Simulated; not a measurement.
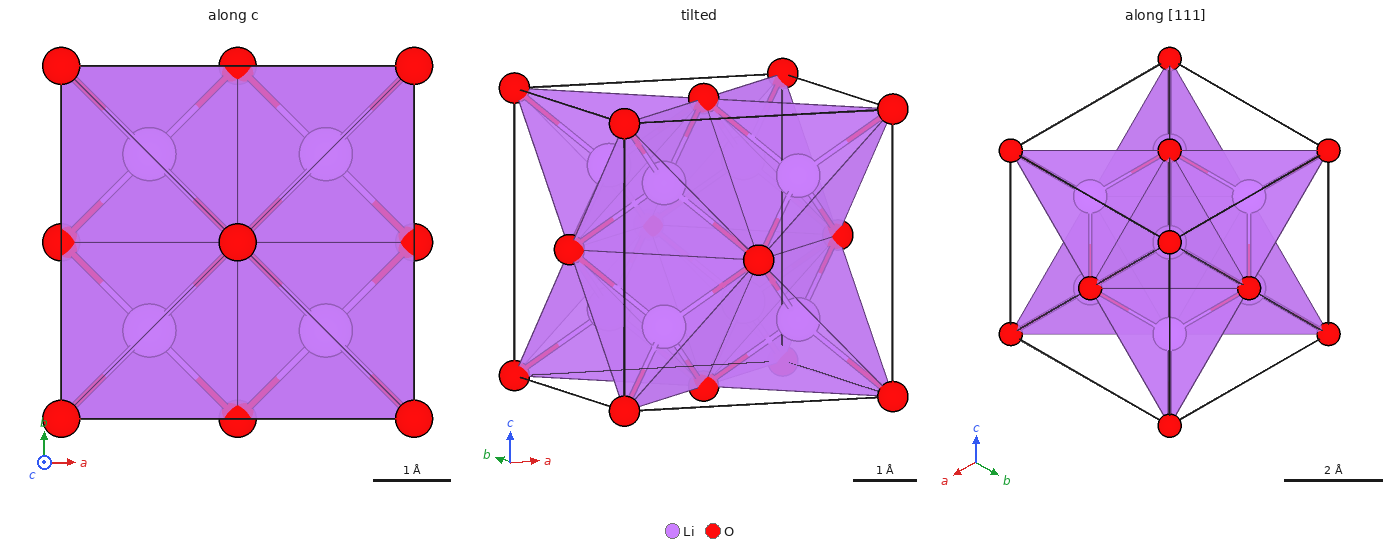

An orthographic polyhedral view of the structure, along the c axis, slightly off an axis and along [111]. The lines enclose the conventional unit cell; boundary atoms appear with their images.

The composition is Li2O.

Name the structure type.

Answer. Antifluorite.

Describe the environment of the Li atoms.

Answer. Each Li has four O in a tetrahedral arrangement at about 2.0 Å.

What kind of network do the bonds form?

Answer. The bonds build a three-dimensional framework.

What are the polyhedra, and do they share corners, edges or faces?

Answer. The polyhedra are LiO4 tetrahedra; they share corners and edges.

The structure was taken from a structure as deposited in the Crystallography Open Database. Earlier steps of the study may have refined or changed the cell and positions. A calculation with the program used it as input.

Run time: a run of the PBE single point behind this (3 atoms in its input) took 0.72 s of wall time on 4 threads of Intel Xeon Platinum 8259CL (Skylake/Cascade Lake), with a peak memory of 0.32 GiB. The host was shared, and the program was a development build.
